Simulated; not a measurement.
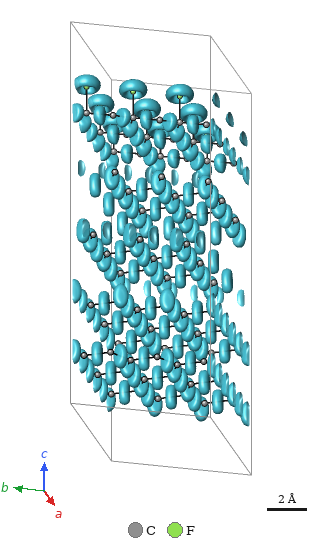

*C$_{10}$F (slab). Isosurface of the electron localisation function at 0.8 (cyan), seen at an oblique angle. Core shells and regions of very low density are left out. Sticks mark near contacts.*

Computed without spin polarisation.

Level of theory: DFT PBE+D3(BJ), scalar-relativistic, plane waves, PAW.

Core electrons are frozen (PAW), and the valence fields are smoothed inside the atomic spheres.

Input file:

```
crystal:
  lattice:
    - [2.4655379974, 0.0, 0.0]
    - [-1.2327689987, 2.1341461193, 0.0]
    - [0.0, 0.0, 32.5979675044]
  atoms:
    - { symbol: C, position: [0.0833101795, 0.1666203591, 0.2607524533] }
    - { symbol: C, position: [0.4166898205, 0.8333796409, 0.2607524533] }
    - { symbol: C, position: [0.5833101796, 0.1666203591, 0.3650391038] }
    - { symbol: C, position: [0.9166898205, 0.8333796409, 0.3650391038] }
    - { symbol: C, position: [0.0833101795, 0.1666203591, 0.4693232408] }
    - { symbol: C, position: [0.4166898205, 0.8333796409, 0.4693232408] }
    - { symbol: C, position: [0.5833101796, 0.1666203591, 0.5736098913] }
    - { symbol: C, position: [0.9166898205, 0.8333796409, 0.5736098913] }
    - { symbol: C, position: [0.0833101795, 0.1666203591, 0.6778940283] }
    - { symbol: C, position: [0.4166898205, 0.8333796409, 0.6778940283] }
    - { symbol: F, position: [0.4166898205, 0.8333796409, 0.7190008856] }
basis:
  ecutwfc: 420
kpoints:
  mp_grid: { grid: [12, 12, 1] }
hamiltonian:
  xc: pbe
  dispersion: d3bj
scf:
  occupations: { method: gaussian, width: 0.1 }
output:
  forces: true
  eigenvalues: true
  write_density: true
  write_potential: true
  elf: true
  volumetric_format: npy
relax:
  adjacent_minimum: "off"
  f_tol: 0.03
  max_steps: 70
  constraints: [{ sites: [0, 1, 2, 3] }]
efield:
  axis: 3
  dipole_correction: true
  ramp_width: 0.04
```

Command:

```sh
dft run input.yaml --threads 1 --pin off --max-ram 2560MiB --backend cpu --events-out ev --progress --plain --runs-dir out
```

The fields are those of the relaxed geometry.

> Identify the bonds, lone pairs and shells in this picture.

The ELF exceeds this value in 15 regions between bonded C–C atoms and one region wrapped around F (its valence shell), counted in one cell of 11 atoms. Counts are for one cell; the picture repeats the cell along the surface. Along the contacts the grid gives the following. C–C (1.42 Å): the ELF peaks at about 0.95 between the atoms. C–F (1.48 Å): the ELF peaks at about 0.75 between the atoms.

> Does the calculation give a band gap?

It has no gap at the Fermi level in this calculation.

Cost: the PBE+D3(BJ) relaxation behind this (11 atoms in its input) took 11 min on one thread of AMD EPYC 7R43 (Zen 3), with a peak memory of 0.54 GiB. The host was shared with other jobs. The program was a development build.
